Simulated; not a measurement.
# Run report: Ir, geometry relaxation (part 3 of 3)

Continued. System: Ir (slab, 16 atoms in the cell). Method: DFT PBE+D3(BJ), scalar-relativistic, plane waves, PAW, no spin polarisation; cutoff 420 eV, 4×4×1 k-mesh, Gaussian smearing of 0.1 eV. The structure derives from an entry of the Crystallography Open Database. The input holds or restrains some coordinates. It belongs to a series of runs on one base structure; here: clean slab, lower planes held.

Geometry of the input (Å; fractional positions):
```
5.4313  0.0000  0.0000
0.0000  5.4313  0.0000
0.0000  0.0000  21.7608
Ir 0.2500  0.2500  0.3676
Ir 0.2500  0.7500  0.3676
Ir 0.7500  0.2500  0.3676
Ir 0.7500  0.7500  0.3676
Ir 0.5000  0.5000  0.4559
Ir 0.5000  0.0000  0.4559
Ir 0.0000  0.5000  0.4559
Ir 0.0000  0.0000  0.4559
Ir 0.7500  0.7500  0.5441
Ir 0.7500  0.2500  0.5441
Ir 0.2500  0.7500  0.5441
Ir 0.2500  0.2500  0.5441
Ir 0.0000  0.0000  0.6324
Ir 0.0000  0.5000  0.6324
Ir 0.5000  0.0000  0.6324
Ir 0.5000  0.5000  0.6324
```

Output, continued
```
  k-point 2: bands = ["-87.4829", "-87.4829", "-87.4589", "-87.4589", "-87.3619", "-87.3619", "-87.3415", "-87.3415", "-86.6230", "-86.6230", "-86.6016", "-86.6016", "-86.5545", "-86.5545", "-86.5330", "-86.5330", "-44.6271", "-44.6271", "-44.5320", "-44.5320", "-44.5181", "-44.5181", "-44.4611", "-44.4611", "-44.3731", "-44.3731", "-44.2470", "-44.2470", "-44.2410", "-44.2410", "-44.2281", "-44.2281", "-44.1725", "-44.1725", "-44.1701", "-44.1701", "-44.1560", "-44.1560", "-44.0088", "-44.0088",
      "-43.7015", "-43.7015", "-43.6367", "-43.6367", "-43.5376", "-43.5376", "-43.5168", "-43.5168", "-43.4680", "-43.4680", "-43.4423", "-43.4423", "-43.3732", "-43.3732", "-43.3608", "-43.3608", "-43.3334", "-43.3334", "-43.3062", "-43.3062", "-43.2878", "-43.2878", "-43.2586", "-43.2586", "-3.3468", "-3.3468", "-2.0505", "-2.0505", "-1.1376", "-1.1376", "-1.0844", "-1.0844", "-1.0475", "-1.0475", "-0.8381", "-0.8381", "-0.8040", "-0.8040", "-0.7208", "-0.7208",
      "-0.1114", "-0.1114", "0.2075", "0.2075", "0.3807", "0.3807", "0.8654", "0.8654", "0.9645", "0.9645", "1.0322", "1.0322", "1.3112", "1.3112", "1.6972", "1.6972", "2.0800", "2.0800", "2.1085", "2.1085", "2.1323", "2.1323", "2.2749", "2.2749", "2.2886", "2.2886", "2.6168", "2.6168", "2.9166", "2.9166", "3.2124", "3.2124", "3.4329", "3.4329", "3.5258", "3.5258", "3.5619", "3.5619", "3.6101", "3.6101",
      "3.6128", "3.6128", "4.0735", "4.0735", "4.4963", "4.4963", "4.5077", "4.5077", "4.5145", "4.5145", "4.6760", "4.6760", "5.2144", "5.2144", "5.5713", "5.5713", "5.5878", "5.5878", "5.6145", "5.6145", "5.8335", "5.8335", "6.3994", "6.3994", "6.4371", "6.4371", "6.4795", "6.4795", "6.5734", "6.5734", "8.5967", "8.5967", "8.9307", "8.9307", "8.9870", "8.9870", "10.1056", "10.1056", "10.1802", "10.1802",
      "11.0095", "11.0095", "11.7152", "11.7152"]
  k-point 5: bands = ["-87.4709", "-87.4709", "-87.4709", "-87.4709", "-87.3517", "-87.3517", "-87.3517", "-87.3517", "-86.6123", "-86.6123", "-86.6123", "-86.6123", "-86.5438", "-86.5438", "-86.5438", "-86.5438", "-44.4745", "-44.4745", "-44.4745", "-44.4745", "-44.4175", "-44.4175", "-44.4175", "-44.4175", "-44.4133", "-44.4133", "-44.4133", "-44.4133", "-44.2437", "-44.2437", "-44.2437", "-44.2437", "-44.1960", "-44.1960", "-44.1960", "-44.1960", "-44.1230", "-44.1230", "-44.1230", "-44.1230",
      "-43.5262", "-43.5262", "-43.5262", "-43.5262", "-43.5259", "-43.5259", "-43.5259", "-43.5259", "-43.4550", "-43.4550", "-43.4550", "-43.4550", "-43.4541", "-43.4541", "-43.4541", "-43.4541", "-43.3645", "-43.3645", "-43.3645", "-43.3645", "-43.2953", "-43.2953", "-43.2953", "-43.2953", "-2.0166", "-2.0166", "-2.0166", "-2.0166", "-0.6536", "-0.6536", "-0.6536", "-0.6536", "-0.2593", "-0.2593", "-0.2593", "-0.2593", "-0.0178", "-0.0178", "-0.0178", "-0.0178",
      "0.1248", "0.1248", "0.1248", "0.1248", "0.5479", "0.5479", "0.5479", "0.5479", "0.7904", "0.7904", "0.7904", "0.7904", "1.1221", "1.1221", "1.1221", "1.1221", "1.5430", "1.5430", "1.5430", "1.5430", "1.8878", "1.8878", "1.8878", "1.8878", "2.9632", "2.9632", "2.9632", "2.9632", "3.1316", "3.1316", "3.1316", "3.1316", "3.2235", "3.2235", "3.2235", "3.2235", "3.6173", "3.6173", "3.6173", "3.6173",
      "3.7571", "3.7571", "3.7571", "3.7571", "3.7908", "3.7908", "3.7908", "3.7908", "4.0119", "4.0119", "4.0119", "4.0119", "4.2730", "4.2730", "4.2730", "4.2730", "5.1256", "5.1256", "5.1256", "5.1256", "5.2018", "5.2018", "5.2018", "5.2018", "6.2975", "6.2975", "6.2975", "6.2975", "6.4859", "6.4859", "6.4859", "6.4859", "8.1862", "8.1862", "8.1862", "8.1862", "10.3443", "10.3443", "10.3443", "10.3443",
      "12.3186", "12.3186", "12.3186", "12.3186"]
--- Relaxed structure (4 steps of the walk, 3 accepted, 0 SCFs on fresh bases) ---
  F+E_penalty+E_count = -190962.09026196 eV   max|allowed force component| = 4.213e-3 eV/Å
  atoms:
    - { symbol: Ir, position: [0.25, 0.25, 0.36763387920000007] }
    - { symbol: Ir, position: [0.25, 0.7500000000000001, 0.36763387920000007] }
    - { symbol: Ir, position: [0.7500000000000001, 0.25, 0.36763387920000007] }
    - { symbol: Ir, position: [0.7500000000000001, 0.7500000000000001, 0.36763387920000007] }
    - { symbol: Ir, position: [0.5, 0.5, 0.4558779597] }
    - { symbol: Ir, position: [0.5, 0.0, 0.4558779597] }
    - { symbol: Ir, position: [0.0, 0.5, 0.4558779597] }
    - { symbol: Ir, position: [0.0, 0.0, 0.4558779597] }
    - { symbol: Ir, position: [0.7500000000000001, 0.7500000000000001, 0.5450456213129702] }
    - { symbol: Ir, position: [0.7500000000000001, 0.25, 0.5450456213129702] }
    - { symbol: Ir, position: [0.25, 0.7500000000000001, 0.5450456213129702] }
    - { symbol: Ir, position: [0.25, 0.25, 0.5450456213129702] }
    - { symbol: Ir, position: [-3.895722517166735e-34, 5.443622930654318e-35, 0.6299553399627468] }
    - { symbol: Ir, position: [-3.335431047586666e-34, 0.5, 0.6299553399627468] }
    - { symbol: Ir, position: [0.5, -3.767596532157696e-35, 0.6299553399627468] }
    - { symbol: Ir, position: [0.5, 0.5, 0.6299553399627468] }
```

Trajectory as extended XYZ (Å, eV, eV/Å), 4 frames, from step=1 to step=4
```
16
Lattice="5.4313 0.0000 0.0000 0.0000 5.4313 0.0000 0.0000 0.0000 21.7608" Properties=species:S:1:pos:R:3:forces:R:3 step=1 energy=-190961.98289
Ir    1.3578    1.3578    8.0000    0.0000   0.0000   0.6913
Ir    1.3578    4.0735    8.0000    0.0000   0.0000   0.6913
Ir    4.0735    1.3578    8.0000    0.0000   0.0000   0.6913
Ir    4.0735    4.0735    8.0000    0.0000   0.0000   0.6913
Ir    2.7157    2.7157    9.9203    0.0000   0.0000  -0.7403
Ir    2.7157    0.0000    9.9203    0.0000   0.0000  -0.7403
Ir    0.0000    2.7157    9.9203    0.0000   0.0000  -0.7403
Ir    0.0000    0.0000    9.9203    0.0000   0.0000  -0.7403
Ir    4.0735    4.0735   11.8405    0.0000   0.0000   0.7403
Ir    4.0735    1.3578   11.8405    0.0000   0.0000   0.7403
Ir    1.3578    4.0735   11.8405    0.0000   0.0000   0.7403
Ir    1.3578    1.3578   11.8405    0.0000   0.0000   0.7403
Ir    0.0000    0.0000   13.7608    0.0000   0.0000  -0.6913
Ir    0.0000    2.7157   13.7608    0.0000   0.0000  -0.6913
Ir    2.7157    0.0000   13.7608    0.0000   0.0000  -0.6913
Ir    2.7157    2.7157   13.7608    0.0000   0.0000  -0.6913
16
Lattice="5.4313 0.0000 0.0000 0.0000 5.4313 0.0000 0.0000 0.0000 21.7608" Properties=species:S:1:pos:R:3:forces:R:3 step=2 energy=-190961.92058 accepted=F
Ir    1.3578    1.3578    8.0000    0.0000   0.0000   0.6961
Ir    1.3578    4.0735    8.0000    0.0000   0.0000   0.6961
Ir    4.0735    1.3578    8.0000    0.0000   0.0000   0.6961
Ir    4.0735    4.0735    8.0000    0.0000   0.0000   0.6961
Ir    2.7157    2.7157    9.9203    0.0000   0.0000  -0.9619
Ir    2.7157    0.0000    9.9203    0.0000   0.0000  -0.9619
Ir    0.0000    2.7157    9.9203    0.0000   0.0000  -0.9619
Ir    0.0000    0.0000    9.9203    0.0000   0.0000  -0.9619
Ir    4.0735    4.0735   11.8544    0.0000   0.0000  -0.8124
Ir    4.0735    1.3578   11.8544    0.0000   0.0000  -0.8124
Ir    1.3578    4.0735   11.8544    0.0000   0.0000  -0.8124
Ir    1.3578    1.3578   11.8544    0.0000   0.0000  -0.8124
Ir    0.0000    0.0000   13.6216    0.0000   0.0000   1.0773
Ir    0.0000    2.7157   13.6216    0.0000   0.0000   1.0773
Ir    2.7157    0.0000   13.6216    0.0000   0.0000   1.0773
Ir    2.7157    2.7157   13.6216    0.0000   0.0000   1.0773
16
Lattice="5.4313 0.0000 0.0000 0.0000 5.4313 0.0000 0.0000 0.0000 21.7608" Properties=species:S:1:pos:R:3:forces:R:3 step=3 energy=-190962.08863
Ir    1.3578    1.3578    8.0000    0.0000   0.0000   0.7362
Ir    1.3578    4.0735    8.0000    0.0000   0.0000   0.7362
Ir    4.0735    1.3578    8.0000    0.0000   0.0000   0.7362
Ir    4.0735    4.0735    8.0000    0.0000   0.0000   0.7362
Ir    2.7157    2.7157    9.9203    0.0000   0.0000  -0.7163
Ir    2.7157    0.0000    9.9203    0.0000   0.0000  -0.7163
Ir    0.0000    2.7157    9.9203    0.0000   0.0000  -0.7163
Ir    0.0000    0.0000    9.9203    0.0000   0.0000  -0.7163
Ir    4.0735    4.0735   11.8648    0.0000   0.0000  -0.1090
Ir    4.0735    1.3578   11.8648    0.0000   0.0000  -0.1090
Ir    1.3578    4.0735   11.8648    0.0000   0.0000  -0.1090
Ir    1.3578    1.3578   11.8648    0.0000   0.0000  -0.1090
Ir    0.0000    0.0000   13.7040    0.0000   0.0000   0.0891
Ir    0.0000    2.7157   13.7040    0.0000   0.0000   0.0891
Ir    2.7157    0.0000   13.7040    0.0000   0.0000   0.0891
Ir    2.7157    2.7157   13.7040    0.0000   0.0000   0.0891
16
Lattice="5.4313 0.0000 0.0000 0.0000 5.4313 0.0000 0.0000 0.0000 21.7608" Properties=species:S:1:pos:R:3:forces:R:3 step=4 energy=-190962.09026
Ir    1.3578    1.3578    8.0000    0.0000   0.0000   0.7281
Ir    1.3578    4.0735    8.0000    0.0000   0.0000   0.7281
Ir    4.0735    1.3578    8.0000    0.0000   0.0000   0.7281
Ir    4.0735    4.0735    8.0000    0.0000   0.0000   0.7281
Ir    2.7157    2.7157    9.9203    0.0000   0.0000  -0.7315
Ir    2.7157    0.0000    9.9203    0.0000   0.0000  -0.7315
Ir    0.0000    2.7157    9.9203    0.0000   0.0000  -0.7315
Ir    0.0000    0.0000    9.9203    0.0000   0.0000  -0.7315
Ir    4.0735    4.0735   11.8606    0.0000   0.0000   0.0042
Ir    4.0735    1.3578   11.8606    0.0000   0.0000   0.0042
Ir    1.3578    4.0735   11.8606    0.0000   0.0000   0.0042
Ir    1.3578    1.3578   11.8606    0.0000   0.0000   0.0042
Ir    0.0000    0.0000   13.7083    0.0000   0.0000  -0.0008
Ir    0.0000    2.7157   13.7083    0.0000   0.0000  -0.0008
Ir    2.7157    0.0000   13.7083    0.0000   0.0000  -0.0008
Ir    2.7157    2.7157   13.7083    0.0000   0.0000  -0.0008
```

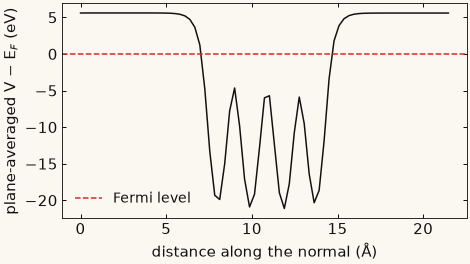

**Figure 1.** Plane average of the electrostatic potential energy of an electron across the cell, from the Fermi level. The vacuum level lies 5.60 eV above the Fermi level.

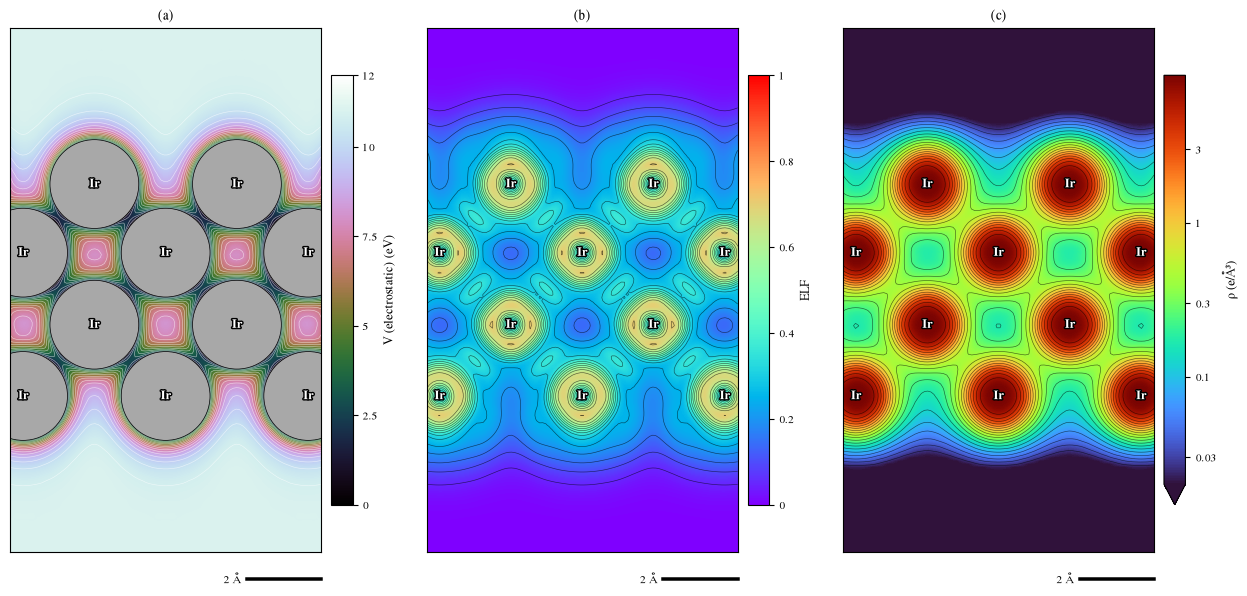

**Figure 2.** (a) electrostatic potential (local pseudopotential plus Hartree) felt by an electron; (b) ELF; (c) valence electron density on the (11̄0) plane of the calculation cell, a cut from vacuum to vacuum. Grey discs, where drawn, cover atomic cores. Atoms in the plane: Ir. Ir–Ir (2.66 Å): ρ at the midpoint is about 0.49 e/Å³; the ELF is about 0.35 at the midpoint (nearly free electrons, as in a simple metal). Ir–Ir (2.72 Å): the density is about 0.45 e/Å³ at the midpoint; the ELF is about 0.35 at the midpoint, as expected for metallic bonding. The density dies away to nearly zero in the vacuum. The strong features right at Ir lie inside the PAW spheres (semicore, d or f shells) and say nothing about bonding. The fields are those of the smooth PAW valence density.

A run of the PBE+D3(BJ) relaxation behind this (16 atoms in its input) took 78 s on 4 threads of Arm Neoverse V2, with a peak memory of 2 GiB. The command was `dft run input.yaml --threads 4 --pin off --max-ram 10240MiB --backend cpu --events-out ev --progress --plain --runs-dir out`. The host was shared, and the program was a development build.
